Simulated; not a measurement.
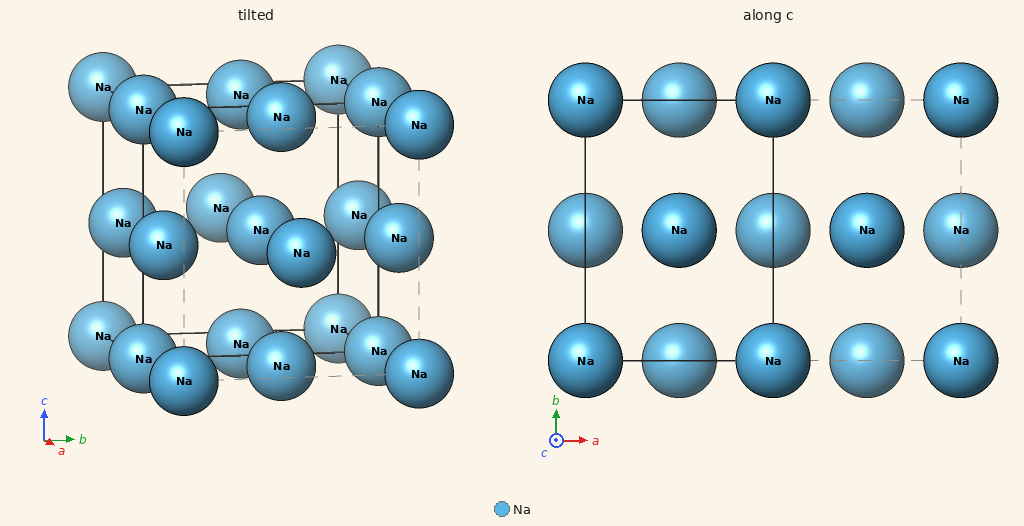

Crystal structure, spheres-only style, seen slightly off an axis and along the c axis. A 2×1×1 array of cells is drawn; the conventional unit cell has the solid edges.

Na, space group Fmmm (No. 69), a = 4.24 Å, b = 5.88 Å, c = 6.10 Å, α = 90.00°, β = 90.00°, γ = 90.00°.

Computed with DFT PBE, scalar-relativistic, plane waves, PAW. Settings: a kinetic-energy cutoff of 420 eV, k-points about 0.13 Å⁻¹ apart, Gaussian smearing of 0.15 eV, no spin polarisation.

Is it conducting or gapped at this level?

A metal: bands cross the Fermi level.

Under what pressure is the structure?

The computed pressure is -0.2 GPa (stretched: it would shrink).

The cell started as a measured structure from the Crystallography Open Database. The cell was then strained or its atoms displaced on purpose. The program was used for an electronic-structure calculation on it.

Time and hardware: the PBE single point behind this needed 11 s on one thread of virtual AMD Turin (Zen 5), with a peak memory of 0.5 GiB. The host was shared with other jobs. The program was a development build.
